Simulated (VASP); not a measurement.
**Bi2Pd: geometry relaxation (part 3 of 3)**

The same run, continued: Bi2Pd (C2/m, 6 atoms in the cell); Kohn-Sham DFT of a periodic cell, RPBE, VASP PAW PBE potentials, recommended (VASP 6.6.1); cutoff 600 eV, 7×7×5 k-mesh, fermi-dirac of 0.05 eV. The structure derives from an entry of the Crystallography Open Database. The run did not end well.

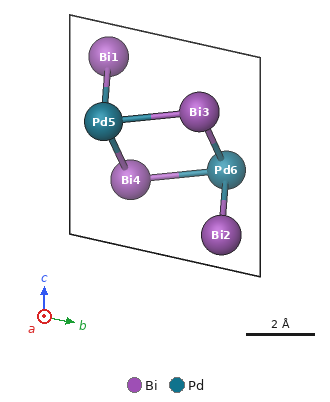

Fig. 1: The geometry at step 3 of the log (ball-and-stick view of the reduced cell, along the a axis; atoms are numbered from 1 in the order of the input).

Parts of OUTCAR, continued:
```
 k-point     2 :       0.1429    0.0000    0.0000
  band No.  band energies     occupation
      1     -15.1589      2.00000
      2     -15.1331      2.00000
      3     -15.1307      2.00000
      4     -15.1263      2.00000
      5     -15.1225      2.00000
      6     -15.1145      2.00000
      7     -15.1052      2.00000
      8     -15.1020      2.00000
      9     -15.0854      2.00000
     10     -15.0837      2.00000
     11     -15.0742      2.00000
     12     -15.0379      2.00000
     13     -15.0354      2.00000
     14     -15.0099      2.00000
     15     -14.9938      2.00000
     16     -14.9918      2.00000
     17     -14.9863      2.00000
     18     -14.9823      2.00000
     19     -14.9811      2.00000
     20     -14.9728      2.00000
     21      -4.7288      2.00000
     22      -2.6662      2.00000
     23      -2.3679      2.00000
     24      -2.2153      2.00000
     25       3.1478      2.00000
     26       3.4898      2.00000
     27       3.6739      2.00000
     28       4.0870      2.00000
     29       4.1492      2.00000
     30       4.2650      2.00000
     31       4.9095      2.00000
     32       5.0516      2.00000
     33       5.2332      2.00000
     34       5.3876      2.00000
     35       5.5848      2.00000
     36       5.7717      2.00000
     37       5.8680      2.00000
     38       6.3755      2.00000
     39       7.0652      2.00000
     40       7.9935      0.06459
     41       8.3587      0.00004
     42       9.2875      0.00000
     43       9.5438      0.00000
     44      10.4255      0.00000
     45      10.8340      0.00000
     46      11.4108      0.00000
     47      12.1871      0.00000
     48      12.7026      0.00000

 k-point     3 :       0.2857    0.0000    0.0000
  band No.  band energies     occupation
      1     -15.1571      2.00000
      2     -15.1391      2.00000
      3     -15.1295      2.00000
      4     -15.1250      2.00000
      5     -15.1214      2.00000
      6     -15.1129      2.00000
      7     -15.1042      2.00000
      8     -15.0976      2.00000
      9     -15.0859      2.00000
     10     -15.0826      2.00000
     11     -15.0713      2.00000
     12     -15.0372      2.00000
     13     -15.0300      2.00000
     14     -15.0174      2.00000
     15     -14.9957      2.00000
     16     -14.9935      2.00000
     17     -14.9901      2.00000
     18     -14.9801      2.00000
     19     -14.9773      2.00000
     20     -14.9666      2.00000
     21      -4.3025      2.00000
     22      -2.7750      2.00000
     23      -2.5085      2.00000
     24      -2.1649      2.00000
     25       3.3656      2.00000
     26       3.6693      2.00000
     27       3.9066      2.00000
     28       4.0961      2.00000
     29       4.3669      2.00000
     30       4.4267      2.00000
     31       4.6718      2.00000
     32       4.7192      2.00000
     33       5.0876      2.00000
     34       5.4008      2.00000
     35       5.4772      2.00000
     36       5.5057      2.00000
     37       5.7561      2.00000
     38       6.1924      2.00000
     39       6.6394      2.00000
     40       7.2472      1.99998
     41       7.3324      1.99989
     42       8.4963      0.00000
     43       9.4714      0.00000
     44      10.0313      0.00000
     45      10.4490      0.00000
     46      11.2637      0.00000
     47      12.1929      0.00000
     48      13.1545      0.00000

 k-point     4 :       0.4286    0.0000    0.0000
  band No.  band energies     occupation
      1     -15.1526      2.00000
      2     -15.1438      2.00000
      3     -15.1324      2.00000
      4     -15.1278      2.00000
      5     -15.1169      2.00000
      6     -15.1067      2.00000
      7     -15.1016      2.00000
      8     -15.0965      2.00000
      9     -15.0922      2.00000
     10     -15.0835      2.00000
     11     -15.0680      2.00000
     12     -15.0369      2.00000
     13     -15.0294      2.00000
     14     -15.0164      2.00000
     15     -14.9976      2.00000
     16     -14.9940      2.00000
     17     -14.9922      2.00000
     18     -14.9788      2.00000
     19     -14.9749      2.00000
     20     -14.9619      2.00000
     21      -3.7012      2.00000
     22      -2.9560      2.00000
     23      -2.8089      2.00000
     24      -2.1286      2.00000
     25       3.4956      2.00000
     26       3.8318      2.00000
     27       3.9352      2.00000
     28       4.1605      2.00000
     29       4.3680      2.00000
     30       4.3965      2.00000
     31       4.6695      2.00000
     32       4.7754      2.00000
     33       5.1187      2.00000
     34       5.2482      2.00000
     35       5.3489      2.00000
     36       5.5352      2.00000
     37       5.6762      2.00000
     38       5.8984      2.00000
     39       6.5893      2.00000
     40       6.6479      2.00000
     41       7.0459      2.00000
     42       8.3131      0.00011
     43       9.1615      0.00000
     44       9.3015      0.00000
     45       9.6694      0.00000
     46      10.6988      0.00000
     47      12.7961      0.00000
     48      13.2271      0.00000

 k-point     5 :       0.1429    0.1429    0.0000
  band No.  band energies     occupation
      1     -15.1596      2.00000
      2     -15.1369      2.00000
      3     -15.1279      2.00000
      4     -15.1241      2.00000
      5     -15.1239      2.00000
      6     -15.1129      2.00000
      7     -15.1064      2.00000
      8     -15.1039      2.00000
      9     -15.0905      2.00000
     10     -15.0852      2.00000
     11     -15.0731      2.00000
     12     -15.0399      2.00000
     13     -15.0356      2.00000
     14     -15.0071      2.00000
     15     -14.9925      2.00000
     16     -14.9887      2.00000
     17     -14.9847      2.00000
     18     -14.9831      2.00000
     19     -14.9828      2.00000
     20     -14.9745      2.00000
     21      -4.8124      2.00000
     22      -2.8892      2.00000
     23      -2.3630      2.00000
     24      -2.0846      2.00000
     25       3.1769      2.00000
     26       3.3701      2.00000
     27       3.8704      2.00000
     28       3.8755      2.00000
     29       4.0791      2.00000
     30       4.1706      2.00000
     31       4.8768      2.00000
     32       5.2386      2.00000
     33       5.4290      2.00000
     34       5.5054      2.00000
     35       5.6620      2.00000
     36       5.7503      2.00000
     37       6.1597      2.00000
     38       6.4547      2.00000
     39       7.5040      1.99665
     40       8.4288      0.00001
     41       8.5183      0.00000
     42       9.6954      0.00000
     43       9.8347      0.00000
     44      10.2473      0.00000
     45      10.6555      0.00000
     46      11.1379      0.00000
     47      11.6700      0.00000
     48      12.4771      0.00000

 [... the levels of 18 k-points are left out ...]

 k-point    24 :       0.1429    0.1429    0.2000
  band No.  band energies     occupation
      1     -15.1591      2.00000
      2     -15.1392      2.00000
      3     -15.1298      2.00000
      4     -15.1224      2.00000
      5     -15.1188      2.00000
      6     -15.1086      2.00000
      7     -15.1071      2.00000
      8     -15.1033      2.00000
      9     -15.0902      2.00000
     10     -15.0889      2.00000
     11     -15.0720      2.00000
     12     -15.0515      2.00000
     13     -15.0234      2.00000
     14     -15.0153      2.00000
     15     -14.9924      2.00000
     16     -14.9902      2.00000
     17     -14.9867      2.00000
     18     -14.9815      2.00000
     19     -14.9801      2.00000
     20     -14.9724      2.00000
     21      -4.6047      2.00000
     22      -3.1187      2.00000
     23      -2.6386      2.00000
     24      -1.9074      2.00000
     25       2.9416      2.00000
     26       3.4533      2.00000
     27       3.8650      2.00000
     28       4.1039      2.00000
     29       4.2148      2.00000
     30       4.2687      2.00000
     31       4.8124      2.00000
     32       5.2456      2.00000
     33       5.4150      2.00000
     34       5.5202      2.00000
     35       5.5342      2.00000
     36       5.7249      2.00000
     37       6.4509      2.00000
     38       6.7453      2.00000
     39       7.1312      2.00000
     40       8.7809      0.00000
     41       8.8684      0.00000
     42       9.1509      0.00000
     43       9.6479      0.00000
     44      10.0897      0.00000
     45      10.1735      0.00000
     46      10.5305      0.00000
     47      11.7188      0.00000
     48      12.6006      0.00000

 [... further k-points ...]

------------------------ aborting loop because EDIFF is reached ----------------------------------------

  FORCE on cell =-STRESS in cart. coord.  units (eV):
  Direction    XX          YY          ZZ          XY          YZ          ZX
  --------------------------------------------------------------------------------------
  -------------------------------------------------------------------------------------
  Total        0.1436798      0.0257082     -0.0751445      0.0000000      0.0000000     -0.0853366
  in kB        1.4315024      0.2561349     -0.7486751      0.0000000      0.0000000     -0.8502205
  external PRESSURE =       0.3129874 kB  Pullay stress =       0.0000000 kB

 VOLUME and BASIS-vectors are now :
 -----------------------------------------------------------------------------
  energy-cutoff  :      600.00
  volume of cell :      160.81
      direct lattice vectors                 reciprocal lattice vectors
     6.525314840 -2.174390684 -0.012583452     0.076657897 -0.229949477  0.017238182
     6.525314840  2.174390684 -0.012583452     0.076657897  0.229949477  0.017238182
    -1.274876541  0.000000000  5.669354099     0.000340293  0.000000000  0.176463458

 POSITION                                       TOTAL-FORCE (eV/Angst)
 -----------------------------------------------------------------------------------
      5.27787      0.00000      1.14730        -0.061132      0.000000     -0.032098
      6.49788      0.00000      4.49689         0.061132      0.000000      0.032098
     10.15545      0.00000      3.84206        -0.096074      0.000000      0.098522
      1.62030      0.00000      1.80213         0.096074      0.000000     -0.098522
      9.87464      0.00000      0.97641         0.015273      0.000000     -0.190240
      1.90111      0.00000      4.66778        -0.015273      0.000000      0.190240
 -----------------------------------------------------------------------------------
    total drift:                                0.000000     -0.000000     -0.000000

  FREE ENERGIE OF THE ION-ELECTRON SYSTEM (eV)
  ---------------------------------------------------
  free  energy   TOTEN  =       -24.6541140795 eV

  energy  without entropy=      -24.6331238617  energy(sigma->0) =      -24.64361897

--------------------------------------- Ionic step        6  -------------------------------------------

 number of electron      79.9999994 magnetization

 Free energy of the ion-electron system (eV)
  ---------------------------------------------------
  ext. energy  EPLUGINS =         0.00000000
  ---------------------------------------------------
  free energy    TOTEN  =       -24.66420399 eV

  energy without entropy =      -24.64436285  energy(sigma->0) =      -24.65428342

------------------------ aborting loop because hard stop was set ---------------------------------------

  FORCE on cell =-STRESS in cart. coord.  units (eV):
  Direction    XX          YY          ZZ          XY          YZ          ZX
  --------------------------------------------------------------------------------------
  -------------------------------------------------------------------------------------
  Total        0.2320117      0.3952602      0.0270777      0.0000000      0.0000000      0.1219034
  in kB        2.3109290      3.9369504      0.2697043      0.0000000      0.0000000      1.2142071
  external PRESSURE =       2.1725279 kB  Pullay stress =       0.0000000 kB

 VOLUME and BASIS-vectors are now :
 -----------------------------------------------------------------------------
  energy-cutoff  :      600.00
  volume of cell :      160.85
      direct lattice vectors                 reciprocal lattice vectors
     6.544260716 -2.171136921 -0.032665295     0.076490140 -0.230294089  0.017493172
     6.544260716  2.171136921 -0.032665295     0.076490140  0.230294089  0.017493172
    -1.296030245  0.000000000  5.666984490     0.000881800  0.000000000  0.176662357

 POSITION                                       TOTAL-FORCE (eV/Angst)
 -----------------------------------------------------------------------------------
      5.27947      0.00000      1.12415         0.014303      0.000000      0.017114
      6.51302      0.00000      4.47751        -0.014303      0.000000     -0.017114
     10.16120      0.00000      3.82292        -0.090287      0.000000      0.009338
      1.63129      0.00000      1.77873         0.090287      0.000000     -0.009338
      9.90202      0.00000      0.91177         0.028145      0.000000      0.017600
      1.89047      0.00000      4.68988        -0.028145      0.000000     -0.017600
 -----------------------------------------------------------------------------------
    total drift:                                0.000000     -0.000000      0.000000

  FREE ENERGIE OF THE ION-ELECTRON SYSTEM (eV)
  ---------------------------------------------------
  free  energy   TOTEN  =       -24.6642039854 eV

  energy  without entropy=      -24.6443628454  energy(sigma->0) =      -24.65428342
```

CONTCAR:
```
Bi2Pd
   1.00000000000000
     6.5442607155487105   -2.1711369214839307   -0.0326652954492792
     6.5442607155487105    2.1711369214839307   -0.0326652954492792
    -1.2960302450578665    0.0000000000000000    5.6669844902068132
  Bi              Pd
     4     2
Direct
     0.4243676930749092    0.4243676930749092    0.2042527949424102
     0.5756323069250908    0.5756323069250908    0.7957472050575898
     0.8447256192092790    0.8447256192092790    0.6814390749848668
     0.1552743807907209    0.1552743807907209    0.3185609250151333
     0.7738005841500613    0.7738005841500613    0.1756608506654023
     0.2261994158499387    0.2261994158499387    0.8243391493345977

  0.00000000E+00  0.00000000E+00  0.00000000E+00
  0.00000000E+00  0.00000000E+00  0.00000000E+00
  0.00000000E+00  0.00000000E+00  0.00000000E+00
  0.00000000E+00  0.00000000E+00  0.00000000E+00
  0.00000000E+00  0.00000000E+00  0.00000000E+00
  0.00000000E+00  0.00000000E+00  0.00000000E+00
```

Trajectory as extended XYZ (Å, eV, eV/Å), 6 frames, from step=0 to step=5:
```
6
Lattice="6.3700 -2.1250 0.0000 6.3700 2.1250 0.0000 -1.2339 0.0000 5.5290" Properties=species:S:1:pos:R:3:forces:R:3 step=0 energy=-24.42469
Bi    5.1501    0.0000    1.1279    0.3074   0.0000   0.1307
Bi    6.3561    0.0000    4.4011   -0.3074   0.0000  -0.1307
Bi    9.9148    0.0000    3.7542    0.4019   0.0000   0.3066
Bi    1.5914    0.0000    1.7748   -0.4019   0.0000  -0.3066
Pd    9.6387    0.0000    0.9952    0.0871   0.0000  -0.4902
Pd    1.8675    0.0000    4.5338   -0.0871   0.0000   0.4902
6
Lattice="6.6618 -2.2242 -0.0108 6.6618 2.2242 -0.0108 -1.2998 0.0000 5.8061" Properties=species:S:1:pos:R:3:forces:R:3 step=1 energy=-24.48566
Bi    5.3995    0.0000    1.1819   -0.3428   0.0000  -0.1776
Bi    6.6243    0.0000    4.6026    0.3428   0.0000   0.1776
Bi   10.3828    0.0000    3.9396   -0.4317   0.0000   0.0368
Bi    1.6410    0.0000    1.8449    0.4317   0.0000  -0.0368
Pd   10.0829    0.0000    1.0035   -0.0371   0.0000  -0.1349
Pd    1.9409    0.0000    4.7810    0.0371   0.0000   0.1349
6
Lattice="6.5217 -2.1766 -0.0056 6.5217 2.1766 -0.0056 -1.2681 0.0000 5.6731" Properties=species:S:1:pos:R:3:forces:R:3 step=2 energy=-24.64550
Bi    5.2799    0.0000    1.1560   -0.0900   0.0000  -0.0495
Bi    6.4953    0.0000    4.5058    0.0900   0.0000   0.0495
Bi   10.1583    0.0000    3.8507   -0.1053   0.0000   0.1287
Bi    1.6170    0.0000    1.8111    0.1053   0.0000  -0.1287
Pd    9.8696    0.0000    0.9993    0.0120   0.0000  -0.2637
Pd    1.9056    0.0000    4.6625   -0.0120   0.0000   0.2637
6
Lattice="6.5186 -2.1755 -0.0055 6.5186 2.1755 -0.0055 -1.2674 0.0000 5.6702" Properties=species:S:1:pos:R:3:forces:R:3 step=3 energy=-24.64550
Bi    5.2773    0.0000    1.1555   -0.0830   0.0000  -0.0462
Bi    6.4926    0.0000    4.5037    0.0830   0.0000   0.0462
Bi   10.1534    0.0000    3.8488   -0.0962   0.0000   0.1318
Bi    1.6165    0.0000    1.8104    0.0962   0.0000  -0.1318
Pd    9.8650    0.0000    0.9992    0.0133   0.0000  -0.2673
Pd    1.9048    0.0000    4.6600   -0.0133   0.0000   0.2673
6
Lattice="6.5253 -2.1744 -0.0126 6.5253 2.1744 -0.0126 -1.2749 0.0000 5.6694" Properties=species:S:1:pos:R:3:forces:R:3 step=4 energy=-24.65411
Bi    5.2779    0.0000    1.1473   -0.0611   0.0000  -0.0321
Bi    6.4979    0.0000    4.4969    0.0611   0.0000   0.0321
Bi   10.1555    0.0000    3.8421   -0.0961   0.0000   0.0985
Bi    1.6203    0.0000    1.8021    0.0961   0.0000  -0.0985
Pd    9.8746    0.0000    0.9764    0.0153   0.0000  -0.1902
Pd    1.9011    0.0000    4.6678   -0.0153   0.0000   0.1902
6
Lattice="6.5443 -2.1711 -0.0327 6.5443 2.1711 -0.0327 -1.2960 0.0000 5.6670" Properties=species:S:1:pos:R:3:forces:R:3 step=5 energy=-24.66420
Bi    5.2795    0.0000    1.1241    0.0143   0.0000   0.0171
Bi    6.5130    0.0000    4.4775   -0.0143   0.0000  -0.0171
Bi   10.1612    0.0000    3.8229   -0.0903   0.0000   0.0093
Bi    1.6313    0.0000    1.7787    0.0903   0.0000  -0.0093
Pd    9.9020    0.0000    0.9118    0.0281   0.0000   0.0176
Pd    1.8905    0.0000    4.6899   -0.0281   0.0000  -0.0176
```

The run was set up as follows.

INCAR:
```
SYSTEM = Bi2Pd
PREC = Accurate
ENCUT = 600
EDIFF = 1E-6
ISMEAR = -1
SIGMA = 0.05
LREAL = .False.
LASPH = .True.
NELM = 100
ALGO = Normal
ISIF = 3
LWAVE = .False.
LCHARG = .False.
GGA = RP
IBRION = 2
NSW = 60
EDIFFG = -0.01
```

KPOINTS:
```
Automatic mesh
0
Gamma
  7 7 5
  0 0 0
```

POSCAR:
```
Bi2Pd
1.0
    6.3700000000     -2.1250000000      0.0000000000
    6.3700000000      2.1250000000      0.0000000000
   -1.2338515528      0.0000000000      5.5289994887
Bi Pd
4 2
Direct
    0.4240000000      0.4240000000      0.2040000000
    0.5760000000      0.5760000000      0.7960000000
    0.8440000000      0.8440000000      0.6790000000
    0.1560000000      0.1560000000      0.3210000000
    0.7740000000      0.7740000000      0.1800000000
    0.2260000000      0.2260000000      0.8200000000
```

Run as:
```bash
cat potpaw_PBE.64/Bi_d/POTCAR potpaw_PBE.64/Pd/POTCAR > POTCAR
mpirun -np 1 vasp_std > vasp.out
```

What the run reported:

| quantity | value |
| --- | --- |
| outcome | stopped at the time limit |
| space group (tolerance 0.01 Å) | C2/m (12) |
| final volume | 160.85 Å³ |
| final cell | a = 6.895 Å, b = 6.895 Å, c = 5.813 Å, α = 102.49°, β = 102.49°, γ = 36.71° |
| hardware | 1 thread of Intel Xeon @ 2.90GHz (Ice Lake), 192 GiB of memory available, shared host |
| wall time | 56 min |
| peak memory | 0.73 GiB |

What went wrong:

The run was cut off by its time limit, so the output is incomplete.
